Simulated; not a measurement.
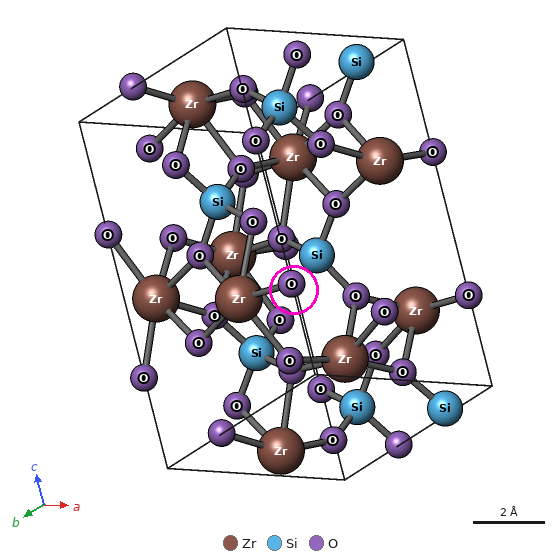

A ball-and-stick rendering, viewed from a general direction. The wireframe shows the supercell. The host is ZrSiO4, in a cell of 36 sites, and the cell carries a charge of +1. A ring marks the defect's site.

**What kind of defect was put in?**

An oxygen vacancy. Around the empty site lies one Si at about 1.6 Å.

Run with an electronic-structure code, DFT PBE, scalar-relativistic, plane waves, PAW and these settings: plane waves up to 420 eV, k-points on a 2×2×2 grid, Gaussian smearing of 0.02 eV, collinear spins.

**Is the defect magnetic?**

No net moment in this solution; with an odd number of electrons that comes from partly filled bands.

The atoms were relaxed in the host's cell with the program, DFT PBE, scalar-relativistic, plane waves, PAW.

The PBE relaxation behind this (35 atoms in its input) needed 85 s (wall time) on 8 threads of Arm Neoverse V1, with a peak memory of 2.6 GiB. The machine was shared with other jobs. The program was a development build.
